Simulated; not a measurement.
# Run report: CoSi$_{32}$, nudged elastic band (part 4 of 5)

Continued. System: CoSi$_{32}$ (defect cell, 33 atoms in the cell). Method: DFT PBEsol, scalar-relativistic, plane waves, PAW, spin-polarised; cutoff 420 eV, 2×2×2 k-mesh, Gaussian smearing of 0.02 eV, collinear spins. The structure derives from a Materials Project entry. It belongs to a series of runs on one base structure; here: climbing-image band for the jump of Co by 2.34 A.

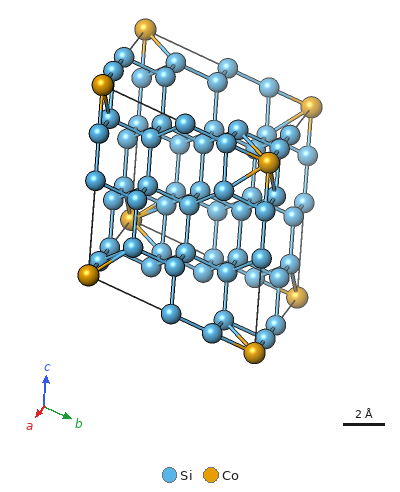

Figure 1. The structure as given in the input (ball-and-stick view of the cell of the calculation, seen slightly off an axis).

Output, continued:
```
  k-point 0 ↑: bands = ["-87.6286", "-51.3379", "-51.3337", "-50.6731", "-4.8884", "-4.7180", "-4.7175", "-4.6843", "-2.9959", "-2.8824", "-2.8813", "-2.8290", "-2.8280", "-2.7799", "-2.7739", "-2.7736", "-2.7683", "-2.7658", "-2.7657", "-2.7405", "-0.1557", "-0.1545", "-0.1502", "0.0060", "0.0061", "0.0318", "0.0646", "0.0651", "0.0928", "0.0928", "0.0979", "0.1021", "2.2512", "2.2538", "2.3610", "2.4661", "2.7042", "2.7283", "2.7291", "2.7700", "2.7704", "2.8185", "2.8580", "2.8580", "2.9029", "2.9034", "2.9037", "2.9108", "3.8579", "3.8616", "4.0109", "4.0394", "4.0405", "4.1509", "4.1513", "4.2588", "4.2591", "4.2640", "4.2790", "4.2856", "4.7287", "4.7316", "5.4667", "5.5387", "5.5407", "5.6780", "5.6783", "5.7377", "5.7816", "5.7823", "6.1087", "6.3559", "6.3631", "7.5828", "7.7085", "7.8555", "7.8562", "7.8856", "7.8918", "7.9172", "7.9173", "8.0324", "8.0328", "8.1256", "8.1283", "8.4240", "8.4547", "8.5778", "8.5786", "9.8444", "9.8458", "9.9151", "9.9396", "9.9711", "9.9712", "10.0428", "10.0428", "10.5161", "10.7532", "10.7978", "10.7980", "10.8335", "10.8338", "10.8533", "10.8764", "10.8770"]
  k-point 1 ↑: bands = ["-87.6286", "-51.3379", "-51.3337", "-50.6731", "-5.2899", "-4.3388", "-4.2026", "-4.1750", "-4.1615", "-3.4113", "-3.3524", "-3.3464", "-3.3280", "-3.1356", "-2.4786", "-2.4242", "-2.3751", "-2.3745", "-1.3470", "-1.3433", "-1.3031", "-1.2918", "-0.2489", "-0.2161", "-0.1977", "-0.1009", "-0.0307", "0.0300", "0.0407", "0.0479", "0.6478", "1.8709", "1.9373", "2.0271", "2.1140", "2.1478", "2.1584", "2.1698", "2.1954", "2.8843", "2.8963", "2.9315", "3.0086", "3.2596", "3.4170", "3.5787", "3.6391", "3.6825", "3.7028", "3.7921", "3.7971", "3.8167", "3.8483", "3.8688", "3.9154", "3.9496", "3.9635", "4.3071", "4.4729", "4.9176", "4.9373", "5.0531", "5.0799", "5.1035", "5.1554", "5.2136", "5.3706", "5.4377", "5.7320", "5.7415", "5.9906", "6.1182", "6.2567", "7.0013", "7.8477", "8.2287", "8.3408", "8.3468", "8.3751", "8.4550", "8.7131", "8.7227", "8.7920", "8.7987", "8.8785", "8.8966", "8.9598", "8.9650", "9.1830", "9.2724", "9.3301", "9.4068", "9.9642", "9.9850", "10.0351", "10.0431", "10.0669", "10.1640", "10.2724", "10.2855", "10.3022", "10.3167", "10.3235", "10.3644", "10.4026", "10.4326"]
  k-point 2 ↑: bands = ["-87.6286", "-51.3379", "-51.3337", "-50.6731", "-5.2898", "-4.3396", "-4.2025", "-4.1744", "-4.1613", "-3.4116", "-3.3521", "-3.3463", "-3.3281", "-3.1356", "-2.4796", "-2.4240", "-2.3744", "-2.3744", "-1.3464", "-1.3436", "-1.3030", "-1.2921", "-0.2493", "-0.2159", "-0.1980", "-0.1004", "-0.0308", "0.0302", "0.0404", "0.0479", "0.6480", "1.8698", "1.9379", "2.0278", "2.1133", "2.1476", "2.1586", "2.1700", "2.1955", "2.8841", "2.8954", "2.9315", "3.0089", "3.2619", "3.4148", "3.5785", "3.6399", "3.6829", "3.7030", "3.7919", "3.7970", "3.8169", "3.8482", "3.8692", "3.9155", "3.9488", "3.9633", "4.3071", "4.4741", "4.9166", "4.9373", "5.0526", "5.0801", "5.1042", "5.1553", "5.2135", "5.3714", "5.4354", "5.7314", "5.7404", "5.9928", "6.1240", "6.2505", "7.0021", "7.8481", "8.2286", "8.3411", "8.3469", "8.3755", "8.4544", "8.7131", "8.7227", "8.7921", "8.7977", "8.8783", "8.8967", "8.9603", "8.9655", "9.1828", "9.2725", "9.3301", "9.4060", "9.9641", "9.9868", "10.0338", "10.0430", "10.0665", "10.1643", "10.2726", "10.2859", "10.3021", "10.3163", "10.3236", "10.3642", "10.4026", "10.4318"]
  k-point 3 ↓: bands = ["-86.9248", "-50.6136", "-50.6124", "-50.0575", "-5.2736", "-4.3151", "-4.1840", "-4.1664", "-4.1528", "-3.3969", "-3.3361", "-3.3293", "-3.3179", "-3.1238", "-2.4561", "-2.4063", "-2.3665", "-2.3653", "-1.3305", "-1.3248", "-1.2855", "-1.2790", "-0.2125", "-0.1902", "-0.1829", "-0.0904", "-0.0252", "0.0401", "0.0584", "0.0633", "0.6667", "1.9291", "1.9733", "2.0611", "2.1291", "2.1582", "2.1740", "2.1850", "2.2093", "2.9032", "2.9339", "2.9443", "3.0299", "3.3756", "3.4909", "3.6013", "3.6777", "3.7235", "3.7275", "3.8097", "3.8098", "3.8420", "3.8575", "3.8831", "3.9338", "3.9731", "3.9753", "4.4320", "4.5660", "4.9670", "4.9689", "5.0739", "5.0971", "5.1389", "5.1684", "5.2394", "5.4764", "5.5017", "5.9911", "5.9954", "6.3913", "6.4893", "6.5345", "7.0607", "7.8736", "8.2416", "8.3606", "8.3695", "8.3991", "8.4760", "8.7309", "8.7358", "8.8043", "8.8242", "8.8929", "8.9169", "8.9936", "9.0095", "9.1957", "9.2848", "9.3481", "9.4467", "9.9792", "10.0080", "10.0562", "10.0575", "10.0913", "10.1757", "10.2830", "10.2948", "10.3154", "10.3327", "10.3364", "10.3836", "10.4181", "10.4668"]
this run last wrote the band of iteration 4 to [file]
--- NEB band (7 images, 4 band iterations, 309 SCF iterations, 57 more in tests of the images' electronic states and relaxations of end points) ---
  forward barrier  = 0.310912 eV
  backward barrier = 0.310912 eV
  lagrangian_above_aufbau_ev (what the smearing adds, to first order; not taken off the barriers): saddle image -0.003744 eV, end points -0.002746 and -0.002746 eV
  climbing image's point = of an order that was not read
  energies are F+E_penalty+E_count in eV, relative to image 0
  image     s (Å)  Δ vs image 0  max|band force component| (eV/Å)     M (μB)  M_abs (μB)
      0    0.0000      0.000000                                 —    +1.0000      1.3428
      1    0.4094      0.124184                          8.595e-3    +1.0000      1.2541
      2    0.8188      0.272631                          2.036e-2    +1.0000      1.1799
  *   3    1.2282      0.310912                          1.139e-2    +1.0000      1.1665
      4    1.6376      0.272631                          2.037e-2    +1.0000      1.1799
      5    2.0470      0.124184                          8.594e-3    +1.0000      1.2541
      6    2.4564      0.000000                                 —    +1.0000      1.3428
  climbing-image geometry (image 3):
  cell:  # Å, volume = 641.7696 Å³
    - [-5.4338342044, -5.4338342044, 5.4338342044]
    - [5.4338342044, -5.4338342044, -5.4338342044]
    - [5.4338342044, 5.4338342044, 5.4338342044]
  atoms:
    - { symbol: Si, position: [0.25060154993316963, 0.7495329850896439, 0.7494491711044428] }
    - { symbol: Si, position: [-0.0001586006174347787, 0.745797612821777, -0.006148776495552011] }
    - { symbol: Si, position: [0.4993957553884579, 0.49946711067589983, 0.7489836849438519] }
    - { symbol: Si, position: [0.2505029078376089, 0.5011396532224734, -4.0466185061316384e-5] }
    - { symbol: Si, position: [-7.836635705643635e-5, 0.5004845044422299, 0.24950729571778643] }
    - { symbol: Si, position: [0.7487807766585155, 0.7488228439374094, 0.25252355866672177] }
    - { symbol: Si, position: [0.4988457303899712, 0.7494622633154249, 0.49882474741706007] }
    - { symbol: Si, position: [-2.3023261628341007e-5, 3.471566891388722e-5, 0.7505003014670217] }
    - { symbol: Si, position: [0.7494597909951105, 0.25065194686630815, 0.7494377764652229] }
    - { symbol: Si, position: [0.5010917156024408, 0.2505623189464926, -6.163016399801657e-5] }
    - { symbol: Si, position: [0.254317343808779, 0.25433021653927135, 0.2481275905815766] }
    - { symbol: Si, position: [-3.480778233283521e-5, 0.2512141338219913, 0.5037083079672915] }
    - { symbol: Si, position: [0.7494041315174783, 0.49892088494788256, 0.4988592765512607] }
    - { symbol: Si, position: [0.7456873661730438, -0.000146681964986628, -0.006215631365219021] }
    - { symbol: Si, position: [0.5004435789019432, -7.4994800324801325e-6, 0.24951386189885144] }
    - { symbol: Si, position: [0.25113917608135816, 7.66828330980851e-6, 0.5036746730429497] }
    - { symbol: Si, position: [0.2504670180758716, 0.7493984503821366, 0.5005508326981324] }
    - { symbol: Si, position: [-7.672229640020775e-6, 0.7488608243173255, 0.7463253269563676] }
    - { symbol: Si, position: [0.5005328888144658, 0.5006042496779619, 0.501016316647416] }
    - { symbol: Si, position: [0.2505377432293317, 0.5011542769784489, 0.7511752570107839] }
    - { symbol: Si, position: [7.497077996576618e-6, 0.49955642964481395, 0.0004861379286996981] }
    - { symbol: Si, position: [0.7456697693235076, 0.7456826604020892, 0.0018724052174335622] }
    - { symbol: Si, position: [0.49886035378861, 0.749497090911238, 0.2500404662670892] }
    - { symbol: Si, position: [-3.471697630480497e-5, 2.3020474488211207e-5, 0.49949969696977736] }
    - { symbol: Si, position: [0.7493480569564777, 0.25054021431627627, 0.5005622276822171] }
    - { symbol: Si, position: [0.5010791178449185, 0.250595867578187, 0.7511407234214253] }
    - { symbol: Si, position: [0.2511771535475944, 0.25121922711298883, -0.002523560780360497] }
    - { symbol: Si, position: [0.00014666307934350627, 0.2543126196405477, 0.2562156152903552] }
    - { symbol: Si, position: [0.749437685212319, 0.49890828502015183, 0.25006163107881146] }
    - { symbol: Si, position: [0.7487858682421211, 3.480978883413756e-5, 0.7462916935631563] }
    - { symbol: Si, position: [0.4995154977385995, 7.837012357655992e-5, 0.000492704282224643] }
    - { symbol: Si, position: [0.2542023964941295, 0.00015859997219426773, 0.2561487792821973] }
    - { symbol: Co, position: [-0.00012110758876575367, 0.00012108862473270143, 0.1250000048700674] }
```

The last band as extended XYZ (Å, eV, eV/Å):
```
33
Lattice="-5.4338 -5.4338 5.4338 5.4338 -5.4338 -5.4338 5.4338 5.4338 5.4338" Properties=species:S:1:pos:R:3:forces:R:3 image=0 energy=-24979.58738
Si    6.7996   -1.3537    1.3537    0.0013  -0.0013   0.0013
Si    4.0524   -4.0525   -4.0518   -0.0015   0.0049   0.0002
Si    4.0801   -1.3666    4.0808    0.0037  -0.0035  -0.0001
Si    1.3550   -4.0671   -1.3547   -0.0020   0.0026   0.0009
Si    4.0672   -1.3533   -1.3533   -0.0005  -0.0019  -0.0015
Si    1.3550   -6.8007    1.3547   -0.0027  -0.0019  -0.0015
Si    4.0801   -4.0805    1.3669    0.0043  -0.0005   0.0030
Si    4.0526    4.0525    4.0531   -0.0002  -0.0024  -0.0066
Si    1.3550   -1.3547    6.8006   -0.0024   0.0016   0.0025
Si   -1.3538   -4.0672    1.3533    0.0037   0.0024   0.0003
Si    1.3841   -1.3842    1.3842    0.0009  -0.0006   0.0003
Si    4.0670    1.3535    1.3535    0.0000   0.0011   0.0019
Si    1.3656   -4.0801    4.0802    0.0027   0.0016  -0.0019
Si   -4.0494   -4.0495    4.0497    0.0007   0.0005  -0.0017
Si   -1.3538   -1.3532    4.0673    0.0033  -0.0001  -0.0029
Si    1.3550    1.3548    4.0670   -0.0026  -0.0011  -0.0023
Si    5.4335   -2.7173   -0.0001    0.0009   0.0017   0.0003
Si    8.1729    0.0002    0.0001   -0.0058   0.0004   0.0014
Si    2.7314   -2.7318    2.7321    0.0026   0.0018  -0.0024
Si    5.4335    0.0001    2.7173    0.0010   0.0001  -0.0017
Si    2.7055   -2.7037   -2.7037   -0.0048  -0.0003   0.0003
Si    0.0014   -8.1739    0.0000   -0.0009   0.0089   0.0016
Si    2.7168   -5.4337    0.0001    0.0005  -0.0003   0.0006
Si    2.7057    2.7041    2.7040   -0.0048   0.0000   0.0009
Si   -0.0003   -2.7165    5.4340    0.0007  -0.0020   0.0009
Si    2.7167    0.0001    5.4338    0.0008  -0.0002   0.0007
Si    0.0016   -2.6941    0.0002   -0.0005  -0.0083   0.0009
Si    2.6930    0.0000    0.0001    0.0097   0.0007   0.0006
Si   -0.0002   -5.4340    2.7165    0.0007  -0.0006   0.0018
Si    0.0017    0.0000    8.1740   -0.0026   0.0005  -0.0084
Si   -2.7023   -2.7018    2.7020    0.0026  -0.0017   0.0019
Si    0.0014   -0.0001    2.6942    0.0011   0.0002   0.0088
Co    0.0087    0.0014    0.0003   -0.0098  -0.0023  -0.0001
33
Lattice="-5.4338 -5.4338 5.4338 5.4338 -5.4338 -5.4338 5.4338 5.4338 5.4338" Properties=species:S:1:pos:R:3:forces:R:3 image=1 energy=-24979.46320
Si    6.7808   -1.3624    1.3540    0.0221   0.0158   0.0028
Si    4.0212   -4.0509   -4.0509    0.0480   0.0469   0.0466
Si    4.0888   -1.3825    4.0887    0.0038   0.0050   0.0034
Si    1.3547   -4.0866   -1.3627    0.0034   0.0221   0.0151
Si    4.0506   -1.3448   -1.3449    0.0066   0.0037   0.0039
Si    1.3667   -6.7941    1.3669   -0.0015  -0.0201  -0.0021
Si    4.0723   -4.0805    1.3464    0.0145   0.0038   0.0228
Si    4.0914    4.0914    4.0916    0.0037   0.0051   0.0053
Si    1.3546   -1.3627    6.7811    0.0032   0.0151   0.0224
Si   -1.3616   -4.0876    1.3533    0.0145   0.0225   0.0039
Si    1.3845   -1.4150    1.3855    0.0517   0.0512   0.0440
Si    4.0733    1.3661    1.3661   -0.0194  -0.0023  -0.0024
Si    1.3471   -4.0797    4.0714    0.0221   0.0028   0.0157
Si   -4.0487   -4.0478    4.0187    0.0521   0.0447   0.0504
Si   -1.3451   -1.3451    4.0513    0.0038   0.0032   0.0049
Si    1.3668    1.3670    4.0735   -0.0015  -0.0019  -0.0201
Si    5.4254   -2.7162   -0.0088    0.0107   0.0040   0.0006
Si    8.1419    0.0020    0.0020    0.0475   0.0281   0.0279
Si    2.7372   -2.7406    2.7358    0.0075  -0.0067   0.0096
Si    5.4255   -0.0082    2.7173   -0.0002   0.0109   0.0054
Si    2.6958   -2.6987   -2.6987   -0.0062   0.0096   0.0097
Si    0.0225   -8.1673    0.0206   -0.0123  -0.0354  -0.0086
Si    2.7172   -5.4425   -0.0084    0.0055   0.0008   0.0106
Si    2.7289    2.7283    2.7282    0.0136   0.0125   0.0125
Si   -0.0084   -2.7165    5.4256    0.0000   0.0053   0.0110
Si    2.7171   -0.0085    5.4251    0.0053   0.0105   0.0008
Si    0.0025   -2.7252    0.0021    0.0283   0.0500   0.0281
Si    2.6992    0.0214    0.0213   -0.0320  -0.0106  -0.0110
Si   -0.0083   -5.4426    2.7177    0.0107   0.0004   0.0043
Si    0.0026    0.0022    8.1429    0.0286   0.0286   0.0504
Si   -2.6965   -2.6978    2.6929    0.0078   0.0098  -0.0072
Si    0.0225    0.0207    2.7003   -0.0124  -0.0082  -0.0356
Co    0.2313    0.2269    0.2255   -0.3295  -0.3272  -0.3250
33
Lattice="-5.4338 -5.4338 5.4338 5.4338 -5.4338 -5.4338 5.4338 5.4338 5.4338" Properties=species:S:1:pos:R:3:forces:R:3 image=2 energy=-24979.31475
Si    6.7728   -1.3663    1.3581    0.0001  -0.0023   0.0024
Si    3.9981   -4.0777   -4.0777    0.0004  -0.0022  -0.0017
Si    4.0932   -1.3769    4.0938    0.0002  -0.0018   0.0069
Si    1.3585   -4.0947   -1.3665    0.0026   0.0020  -0.0026
Si    4.0550   -1.3396   -1.3399   -0.0033   0.0042   0.0047
Si    1.3745   -6.7755    1.3751    0.0028  -0.0043   0.0039
Si    4.0690   -4.0770    1.3378   -0.0016   0.0000   0.0020
Si    4.0954    4.0948    4.0945    0.0025   0.0041   0.0041
Si    1.3585   -1.3664    6.7727    0.0025  -0.0026   0.0023
Si   -1.3649   -4.0958    1.3566   -0.0015   0.0018  -0.0001
Si    1.3546   -1.4415    1.3616   -0.0121  -0.0044   0.0218
Si    4.0915    1.3741    1.3741   -0.0040   0.0028   0.0026
Si    1.3390   -4.0755    4.0675    0.0001   0.0024  -0.0025
Si   -4.0792   -4.0721    3.9920   -0.0109   0.0224  -0.0054
Si   -1.3407   -1.3398    4.0567    0.0003   0.0065  -0.0020
Si    1.3745    1.3752    4.0919    0.0028   0.0040  -0.0043
Si    5.4248   -2.7135   -0.0018    0.0006  -0.0010   0.0002
Si    8.1163   -0.0087   -0.0088   -0.0005   0.0012   0.0012
Si    2.7407   -2.7289    2.7375    0.0081   0.0008  -0.0007
Si    5.4328   -0.0089    2.7195    0.0003   0.0002  -0.0010
Si    2.7077   -2.6969   -2.6971    0.0027   0.0027   0.0025
Si    0.0371   -8.1417    0.0312    0.0156  -0.0138  -0.0141
Si    2.7189   -5.4354   -0.0088   -0.0024  -0.0004   0.0013
Si    2.7301    2.7299    2.7297    0.0078   0.0068   0.0069
Si   -0.0011   -2.7142    5.4247    0.0003  -0.0010   0.0003
Si    2.7190   -0.0087    5.4320   -0.0024   0.0014  -0.0005
Si   -0.0083   -2.7525   -0.0088    0.0013  -0.0013   0.0019
Si    2.7217    0.0345    0.0345   -0.0198   0.0051   0.0030
Si   -0.0090   -5.4353    2.7202    0.0004   0.0002  -0.0009
Si   -0.0083   -0.0087    8.1149    0.0014   0.0020  -0.0015
Si   -2.6932   -2.6961    2.7048    0.0081  -0.0005   0.0005
Si    0.0372    0.0313    2.7257    0.0148  -0.0128  -0.0138
Co    0.4590    0.4560    0.4551   -0.0173  -0.0224  -0.0172
```

Time and hardware: the PBEsol path search behind this (33 atoms in its input) took 5.8 min of wall time on 8 threads of Intel Xeon Platinum 8259CL (Skylake/Cascade Lake), with a peak memory of 4.2 GiB. Command: `dft run input.yaml --threads 8 --pin off --max-ram 20480MiB --backend cpu --events-out ev --progress --plain --runs-dir out`. The host was shared, and the program was a development build.
